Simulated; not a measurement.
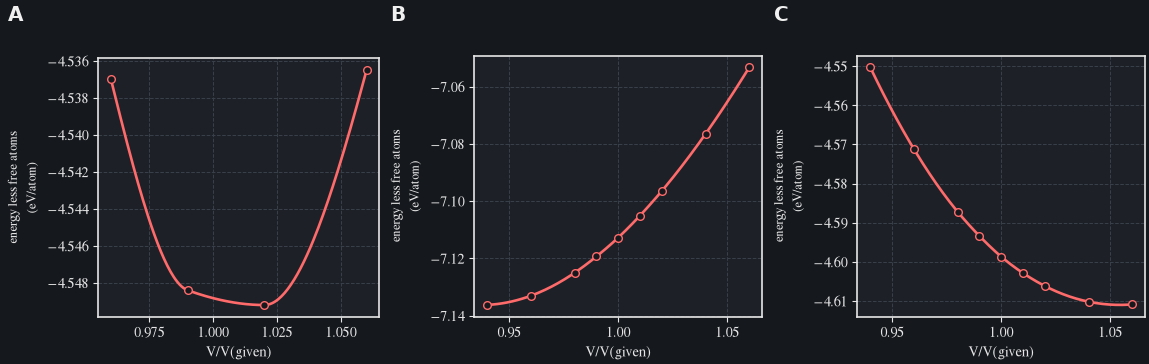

Each panel shows the energy less free atoms against V/V(given) for one of these solids: BaTe, Fm-3m (No. 225), 39.7 Å³/atom; Sb, R-3m (No. 166), 30.0 Å³/atom; Ti, Im-3m (No. 229), 17.7 Å³/atom.

Computed with an electronic-structure code: periodic Kohn-Sham DFT of a crystal at fixed atoms, scaled to the stated factor times the given cell; pressure positive in compression, energy less spherical unpolarised free atoms. Level: PBEsol.

### Match the panels to the solids.

A is Sb (energy less free atoms from −4.5492 eV/atom to −4.5365 eV/atom); B is Ti (energy less free atoms from −7.1362 eV/atom to −7.0533 eV/atom); C is BaTe (energy less free atoms from −4.6109 eV/atom to −4.5503 eV/atom).

For BaTe, limits of the calculation: no spin-orbit coupling on heavy atoms.

For Sb, limits of the calculation: no spin-orbit coupling on heavy atoms; the atomic fractions, and in a volume scan the shape, are frozen while scaling, which makes layered, chain and framework solids too stiff.

For Ti, limits of the calculation: the volumes run don't bracket the minimum of the energy, so any equilibrium value is extrapolated.

Time and hardware: 22 timed runs behind this took 7.6 to 25 s of wall time each (median 12 s), on one thread of Arm Neoverse V2 or Intel Xeon Platinum 8488C (Sapphire Rapids). Launch command: `dft run input.yaml --threads 1 --pin off --max-ram 3072MiB --backend cpu --events-out ev --progress --plain --runs-dir out`. The hosts were shared with other jobs. The program was a development build.
